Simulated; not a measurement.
```
CELL_PARAMETERS angstrom
5.67096 0.00000 -3.40266
-2.86774 -4.92985 -3.35949
-2.86774 4.92985 -3.35949
ATOMIC_POSITIONS crystal
C 0.40991 0.04068 0.53553
C 0.66314 0.79509 0.54080
C 0.91724 0.54490 0.53526
C 0.41677 0.29648 0.29162
C 0.16247 0.29018 0.53647
C 0.66558 0.04649 0.29141
C 0.91406 0.79403 0.29144
C 0.42615 0.55155 0.04913
C 0.16712 0.54434 0.29209
C 0.67636 0.30734 0.05266
C 0.90427 0.03912 0.03430
C 0.41064 0.78845 0.78494
C 0.14883 0.76683 0.02550
C 0.70480 0.58897 0.83204
C 0.91894 0.29233 0.79204
C 0.14646 0.02373 0.76641
C 0.57918 0.96009 0.45506
C 0.83157 0.71152 0.45495
C 0.08127 0.45852 0.45433
C 0.58500 0.21575 0.21094
C 0.32916 0.20889 0.45483
C 0.83051 0.96245 0.20558
C 0.08077 0.70843 0.21121
C 0.60195 0.47912 0.98003
C 0.33549 0.46320 0.21001
C 0.83726 0.21501 0.96153
C 0.03652 0.92081 0.91431
C 0.58644 0.72132 0.71209
C 0.33347 0.70685 0.95458
C 0.85899 0.47695 0.72108
C 0.07412 0.19957 0.69739
C 0.31829 0.94935 0.69379
B 0.93614 0.68958 0.87321
```

The program warned that a starting moment wasn't kept; spin-polarised.

Level of theory: DFT PBE+D3(BJ), scalar-relativistic, plane waves, PAW.

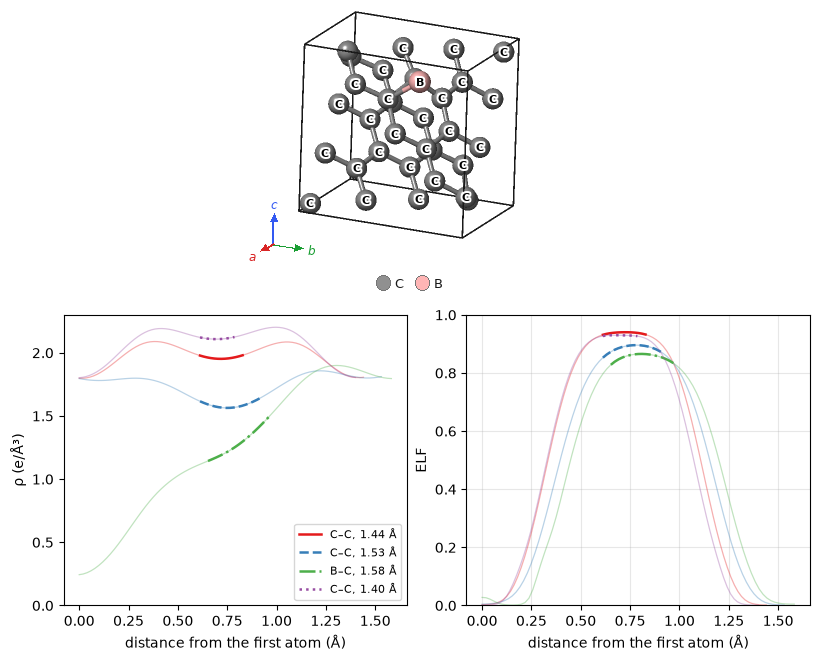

BC$_{32}$ (cell with a defect). Valence pseudo-density and electron localisation function along straight lines between neighbouring atoms. Thin, pale parts lie inside the atomic spheres. The structure is drawn too.

In a PAW calculation such maps are meaningful between the atoms, not at the nuclei.

What can be read from the curves?

C–C (1.44 Å): ρ is about 2 e/Å³ halfway; the ELF peaks at about 0.95 between the atoms.
C–C (1.53 Å): the density is about 1.6 e/Å³ at the midpoint; the ELF peaks at about 0.90 between the atoms.
B–C (1.58 Å): the density is about 1.3 e/Å³ at the midpoint; the ELF peaks at about 0.85 between the atoms.
C–C (1.40 Å): the density is about 2.1 e/Å³ at the midpoint; the ELF peaks at about 0.95 between the atoms.

Cost: a run of the PBE+D3(BJ) relaxation behind this (33 atoms in its input) took 1.9 min of wall time on 4 threads of Intel Xeon Platinum 8581C (Emerald Rapids), with a peak memory of 0.96 GiB. Launch command: `dft run input.yaml --threads 4 --pin off --max-ram 8192MiB --backend cpu --events-out ev --progress --plain --runs-dir out`. The host was shared, so the time is rough. The program was a development build.
